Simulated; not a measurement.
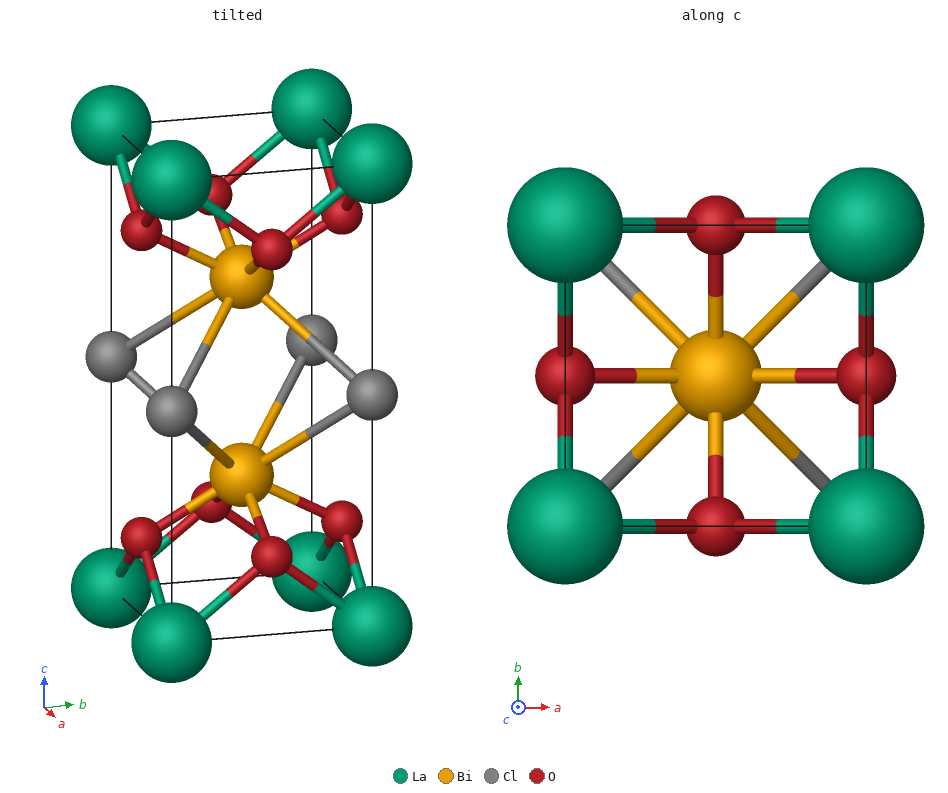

Crystal structure, ball-and-stick style, seen slightly off an axis and along the c axis. One conventional unit cell is framed, with atoms on its boundary repeated.

LaBi2ClO4, space group P4/mmm (No. 123), a = 3.939 Å, b = 3.939 Å, c = 9.047 Å, α = 90.00°, β = 90.00°, γ = 90.00°. Starting structure: a structure listed in the Materials Project. Earlier steps of the study may have refined or changed the cell and positions. A calculation with the program used it as input.

This one geometry was computed with an electronic-structure code (DFT, plane waves, PAW) at six levels of theory: PBE, PBE0, r2SCAN, dielectric-dependent PBE0 (fraction 1/eps_inf of PBE), HSE06 and Hartree-Fock.

Question: Which level gives the highest pressure at this volume, and what does that say about its equilibrium volume?

Answer: Highest: PBE (4.0 GPa), which points to the largest equilibrium volume. Lowest, with the smallest volume: PBE0 (0.2 GPa) and HSE06 (0.2 GPa). Levels within 0.5 GPa of each other can't be told apart.

Question: How does the band gap change with the level of theory?

Answer: PBE: a gap of 1.27 eV, indirect; r2SCAN: a gap of 1.66 eV, indirect; HSE06: a gap of 2.17 eV, indirect; dielectric-dependent PBE0 (fraction 1/eps_inf of PBE): a gap of 2.36 eV, indirect; PBE0: a gap of 2.84 eV, indirect; Hartree-Fock: a gap of 8.42 eV, indirect.

Question: Collect the results in a table.

Answer:
| level | cutoff (eV) | k-mesh of the run's cell | gap (eV) | pressure (GPa) |
| --- | --- | --- | --- | --- |
| PBE | 420 | 6×6×4 | 1.27 | 4.0 |
| PBE0 | 420 | 4×4×2 | 2.84 | 0.2 |
| r2SCAN | 500 | 6×6×4 | 1.66 | 1.3 |
| dielectric-dependent PBE0 (fraction 1/eps_inf of PBE) | 420 | 4×4×2 | 2.36 | 1.3 |
| HSE06 | 420 | 4×4×2 | 2.17 | 0.2 |
| Hartree-Fock | 420 | 4×4×2 | 8.42 | 2.8 |

Gaps are taken on the k-mesh, the band path or extra points of each run.

Time and hardware: 6 timed runs behind this (inputs of 8 atoms) took 3.3 to 58 s of wall time each (median 44 s), on 4 threads of Intel Xeon 6975P-C (Granite Rapids). Of these: PBE band structure, 3.3 s; r2SCAN single point, 3.9 s; HSE06 single point, 42 s; PBE0 single point, 45 s. Launch command: `dft run input.yaml --threads 4 --pin off --max-ram 7372MiB --backend cpu --events-out ev --progress --plain --runs-dir out`. The times give a sense of scale, and aren't a controlled comparison. The hosts were shared, and the program was a development build.
